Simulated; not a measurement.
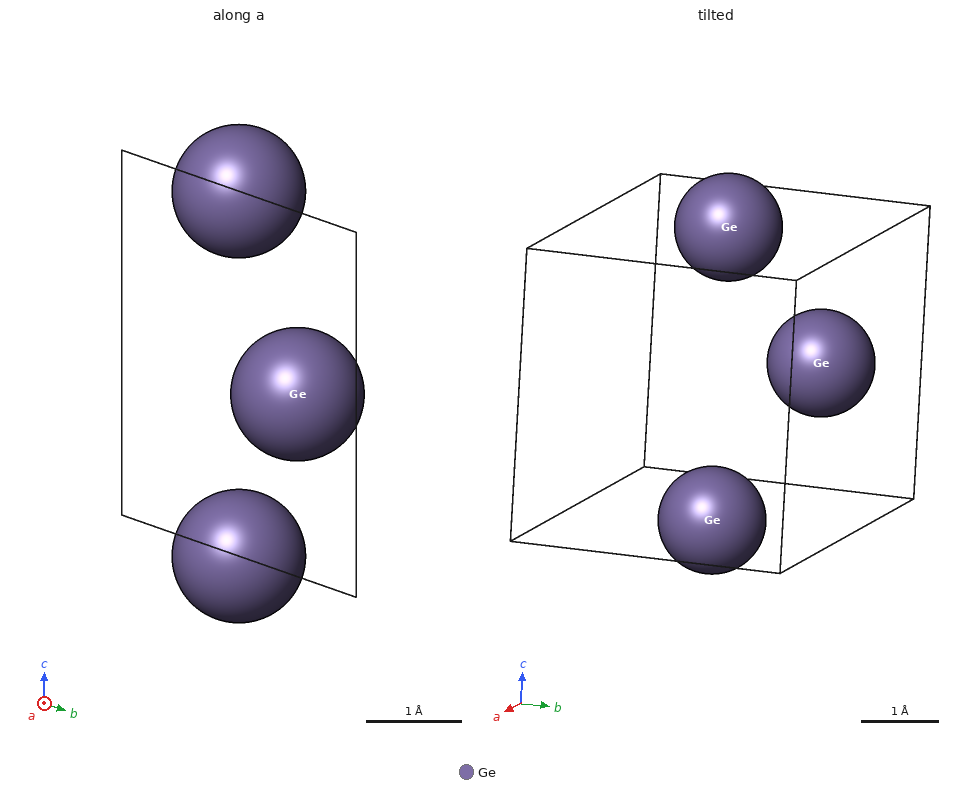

Drawn in the spheres-only manner and seen along the a axis and slightly off an axis. The simulation cell is outlined; an atom on or near a face, edge or corner is repeated at each equivalent position.

The program read this input:
```yaml
crystal:
  lattice:
    - [-2.5525377865, 2.5630127536, 1.377439679]
    - [2.5734877207, -2.5630127536, 1.4158848704]
    - [2.5525377865, 2.5630127536, -1.377439679]
  atoms:
    - { symbol: Ge, position: [0.25, 0.75, 0.5] }
    - { symbol: Ge, position: [0.5, 0.5, 0.0] }
basis:
  ecutwfc: 420
kpoints:
  mp_grid: { grid: [24, 24, 24] }
hamiltonian:
  xc: pbesol
scf:
  occupations: { method: gaussian, width: 0.15 }
output:
  forces: true
  stress: true
  eigenvalues: true
```
Run as:
```sh
dft run input.yaml --threads 1 --pin off --max-ram 2560MiB --backend cpu --events-out ev --progress --plain --runs-dir out
```

Calculation details: DFT PBEsol, scalar-relativistic, plane waves, PAW; wavefunction cutoff 420 eV, a 24×24×24 grid in reciprocal space, Gaussian smearing of 0.15 eV, no spin polarisation.

**What is the electronic character?**

No gap: in this calculation bands cross the Fermi level.

**Give the pressure and its sign.**

The computed pressure is 0.0 GPa, close to zero. The stress isn't hydrostatic: its largest component is 0.7 GPa in size.

Origin of the cell: a structure listed in the Materials Project. The cell was then strained or its atoms displaced on purpose. It was the input of a calculation with the program.

Time and hardware: the PBEsol single point behind this (2 atoms in its input) took 61 s on one thread of Intel Xeon 6975P-C (Granite Rapids), with a peak memory of 2 GiB. The host was shared with other jobs. The program was a development build.
